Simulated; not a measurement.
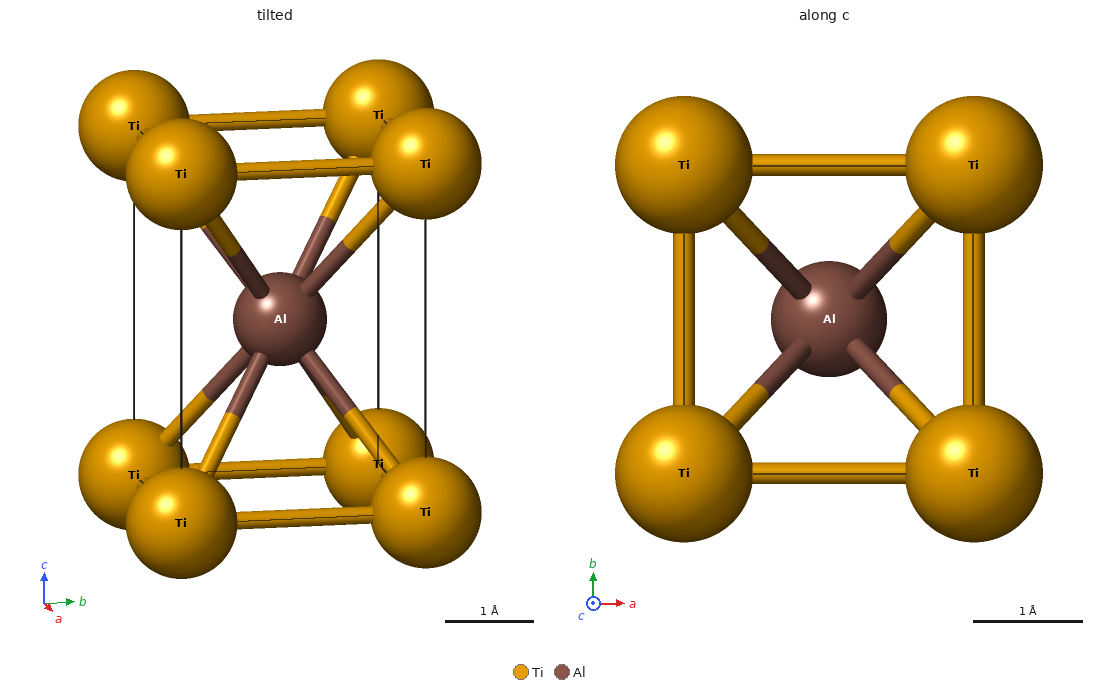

We look at a ball-and-stick model of the crystal slightly off an axis and along the c axis. Lines trace the edges of the conventional unit cell. Cell: a = 2.667 Å, b = 2.837 Å, c = 4.059 Å, α = 90.00°, β = 90.00°, γ = 90.00°.

In words:

- The formula is TiAl.
- Space group: Pmmm (No. 47). Lattice: primitive orthorhombic.
- In the cell are 1 Ti, 1 Al, which makes 1 formula unit.
- Ti bonds to eight Al and four Ti in a distorted cuboctahedral arrangement (about 2.8 Å to Al, 2.7 to 2.8 Å to Ti). The coordination shell of Al holds eight Ti and four Al in a distorted cuboctahedral arrangement (about 2.8 Å to Ti, 2.7 to 2.8 Å to Al).
- The bonds build a three-dimensional framework.

Origin of the cell: a structure as deposited in the Crystallography Open Database. The cell was then strained or its atoms displaced on purpose. It went into a calculation with the program.

Timing: the PBEsol single point behind this (2 atoms in its input) took 10 s (wall time) on one thread of Intel Xeon at 2.7 GHz, with a peak memory of 0.5 GiB. The host was shared, so the time is rough. The program was a development build.
